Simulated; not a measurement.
System: CsCl-type NiAl, space group Pm-3m (No. 221), 2 atoms in the cell.

```cif
data_structure
_symmetry_space_group_name_H-M 'Pm-3m'
_symmetry_Int_Tables_number 221
_cell_length_a 2.8810
_cell_length_b 2.8810
_cell_length_c 2.8810
_cell_angle_alpha 90.000
_cell_angle_beta 90.000
_cell_angle_gamma 90.000
_cell_volume 23.91
loop_
_atom_site_label
_atom_site_type_symbol
_atom_site_symmetry_multiplicity
_atom_site_Wyckoff_symbol
_atom_site_fract_x
_atom_site_fract_y
_atom_site_fract_z
_atom_site_occupancy
Ni1 Ni 1 b 0.50000 0.50000 0.50000 1
Al1 Al 1 a 0.00000 0.00000 0.00000 1
```

PBEsol, built-in PAW, collinear spin, ferromagnetic start that ends with little or no moment, no spin-orbit coupling, 8×8×8 k mesh, 420 eV cutoff, Fermi-Dirac smearing of 0.05 eV.

Predict the main features of the band structure. The path is Γ–X–M–Γ–R–X|M–R.

A metal: 2 bands cross the Fermi level along this path. Bands cross the Fermi level on Γ–X, M–Γ, Γ–R, R–X and M–R, and not on X–M. At M the nearest levels lie 0.93 eV below and 1.51 eV above the Fermi level.

The PAW data sets were made with another functional. The k mesh is thin for a metal, so its Fermi level is uncertain. The cell is at −3 GPa in this functional.

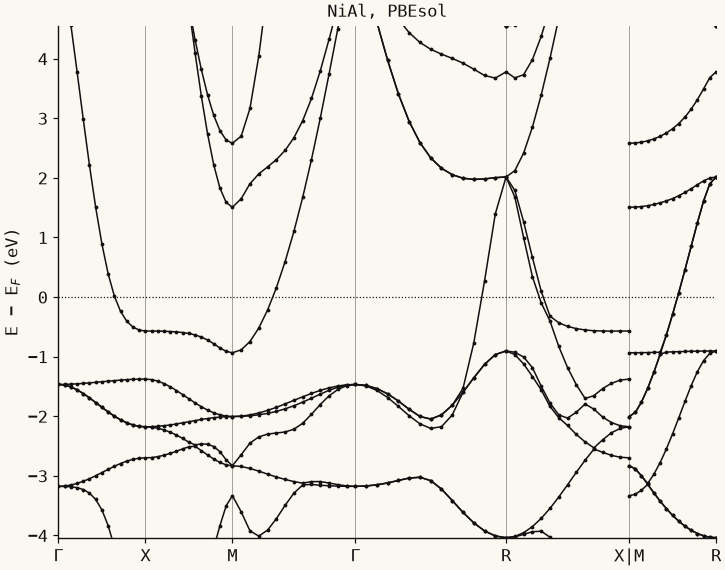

Band structure. Energies are counted from the Fermi level.

Time and hardware: the PBEsol band structure behind this (2 atoms in its input) needed 2.5 s on 2 threads of Arm Neoverse V2, with a peak memory of 0.28 GiB. Command: `dft run input.yaml --threads 2 --pin off --max-ram 5632MiB --backend cpu --events-out ev --progress --plain --runs-dir out`. The host was shared with other jobs. The program was a development build.
